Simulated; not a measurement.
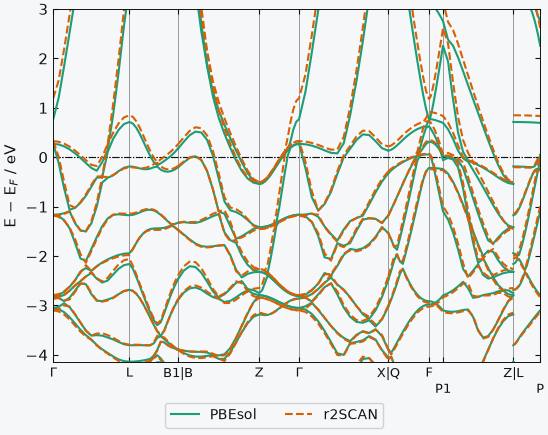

Band structures of RhPd, space group R-3m (No. 166), 2 atoms in the primitive cell (a = 2.758 Å, c = 13.486 Å (hexagonal axes)), by two methods on the same cell. Each is counted from its own Fermi level.

**What changes from one method to the other?**

Both give a metal. Levels within 1 eV of the Fermi level in either run differ by 0.08 eV on average and by 0.42 eV at most (at Γ).

Settings. PBEsol: built-in PAW, no spin polarisation, no spin-orbit coupling, 11×11×11 k mesh, 420 eV cutoff, Fermi-Dirac smearing of 0.05 eV. r2SCAN: built-in PAW, no spin polarisation, no spin-orbit coupling, 6×6×6 k mesh, 500 eV cutoff, Fermi-Dirac smearing of 0.05 eV.

In reduced coordinates of the cell that was run, L is (0.5, 0, 0), B1 is (0.5, 0.188, −0.188), B is (0.812, 0.5, 0.188), Z is (0.5, 0.5, 0.5), X is (0.344, 0, −0.344), Q is (0.656, 0.344, 0), F is (0.5, 0.5, 0), P1 is (0.656, 0.656, 0.188) and P is (0.812, 0.344, 0.344). The cell is at −7 GPa in r2SCAN and −12 GPa in PBEsol. The PAW data sets were made with another functional. The cell comes from a database of computed structures, and whether it is the stable form of this composition wasn't checked. r2SCAN: the k mesh is coarse, so the values aren't converged. PBEsol: with so many states at the Fermi level a magnetic or distorted state may lie lower.

Wall times with 2 atoms in the input: r2SCAN band structure, 7.9 s; PBEsol band structure, 8.7 s. They ran on 2 threads of Intel Xeon at 2.5 GHz (Skylake/Cascade Lake). Launch command: `dft run input.yaml --threads 2 --pin off --max-ram 5632MiB --backend cpu --events-out ev --progress --plain --runs-dir out`. The times give a sense of scale, and aren't a controlled comparison. The hosts were shared, and the program was a development build.
